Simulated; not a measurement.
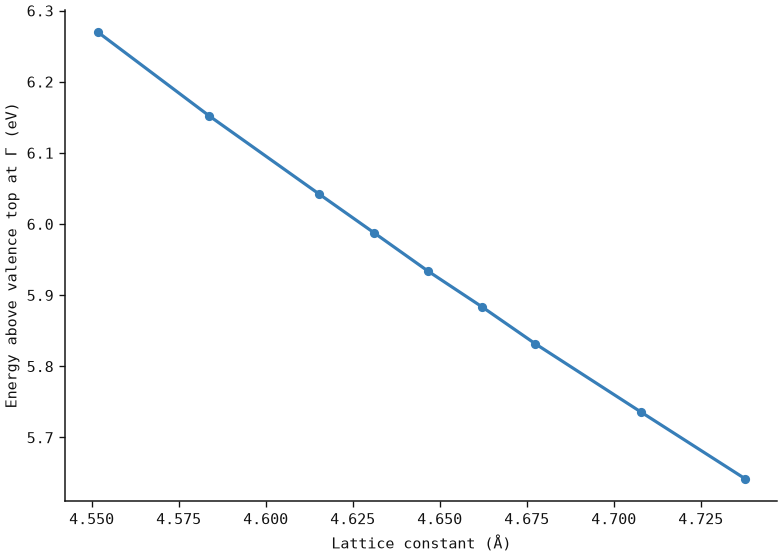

Lowest conduction level at Γ, counted from the valence-band top at Γ.

System: rocksalt NaF, space group Fm-3m, 2 atoms in the primitive cell. The cell is scaled uniformly. Level of theory: LDA, built-in PAW set, no spin polarisation, no spin-orbit coupling, 10×10×10 k mesh, 420 eV cutoff, Fermi-Dirac smearing of 0.02 eV.

**How does this level move from a = 4.552 Å to a = 4.738 Å?**

Γ falls by 0.63 eV.

**What is the deformation potential dE/d ln V?**

A straight line against ln V has a slope of −5.2 eV at Γ.

The values:
| cell | Γ (eV) | pressure (GPa) |
| --- | --- | --- |
| a = 4.552 Å | 6.27 | −1.8 |
| a = 4.584 Å | 6.15 | −2.9 |
| a = 4.615 Å | 6.04 | −3.8 |
| a = 4.631 Å | 5.99 | −4.2 |
| a = 4.647 Å | 5.93 | −4.6 |
| a = 4.662 Å | 5.88 | −5.0 |
| a = 4.677 Å | 5.83 | −5.4 |
| a = 4.708 Å | 5.74 | −6.0 |
| a = 4.738 Å | 5.64 | −6.5 |

The PAW data sets were made with another functional. LDA, GGA and most meta-GGA functionals understate gaps.

Cost: 9 timed runs behind this (inputs of 2 atoms) took 1.3 to 8.8 s of wall time each (median 1.3 s), on one thread of Intel Xeon Platinum 8488C (Sapphire Rapids). The hosts were shared with other jobs. The program was a development build.
